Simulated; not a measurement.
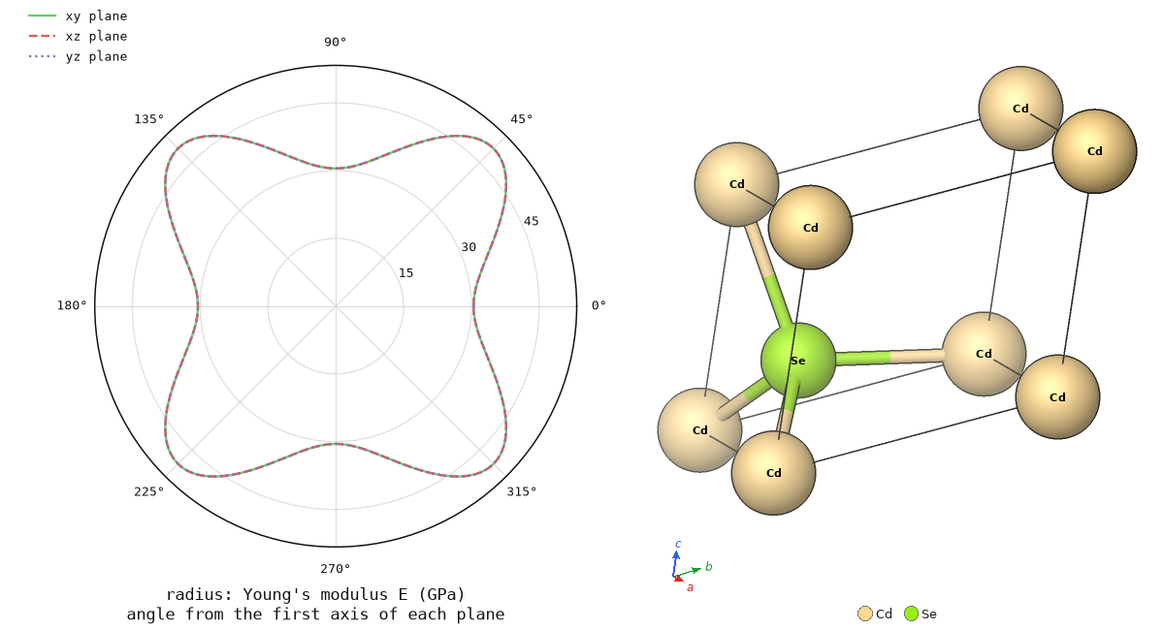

Caption: Young's modulus as a function of direction in the xy, xz and yz planes for CdSe, space group F-43m (No. 216). The cell is drawn beside the plot.

Over all directions E runs from 30 to 62 GPa, a ratio of 2.0. E is 30 GPa along x, y and z alike, and 62 GPa along the body diagonal x + y + z. The Hill averages are K = 42 GPa and G = 18 GPa; K/G = 2.35.

How it was computed, with an electronic-structure code: plane-wave DFT, no spin polarisation; elastic constants in Voigt order on the axes of the given cell. Level: LDA.

- k mesh: 6×6×6
- occupations: fixed
- potentials: built-in PAW
- wave cutoff: 420 eV
- density cutoff: 1680 eV
- program settings: xc grid level 1

Structure:
```xyz
2
Lattice="0.0000 3.0703 3.0703 3.0703 0.0000 3.0703 3.0703 3.0703 0.0000" Properties=species:S:1:pos:R:3 pbc="T T T"
Cd    0.0000    0.0000    0.0000
Se    1.5351    1.5351    1.5351
```

Note: cell stressed by over 3 GPa.

Input of the run:
```
crystal:
  lattice:
    - [0.0, 3.0702711986, 3.0702711986]
    - [3.0702711986, 0.0, 3.0702711986]
    - [3.0702711986, 3.0702711986, 0.0]
  atoms:
    - { symbol: Cd, position: [0.0, 0.0, 0.0] }
    - { symbol: Se, position: [0.25, 0.25, 0.25] }
hamiltonian:
  xc: lda
  pseudopotentials: { kind: paw }
kpoints:
  mp_grid: { grid: [6, 6, 6] }
scf:
  occupations: { method: fixed }
output:
  forces: true
  stress: true
elastic:
  mode: relaxed_ion
  stencil: two_point
```

Run as:
```bash
dft run input.yaml --threads 2 --pin off --max-ram 5632MiB --backend cpu --events-out ev --progress --plain --runs-dir out
```

Run time: the LDA elastic-constant run behind this (2 atoms in its input) took 41 s (wall time) on 2 threads of Intel Xeon at 2.5 GHz (Skylake/Cascade Lake), with a peak memory of 0.42 GiB. The host was shared with other jobs. The program was a development build.
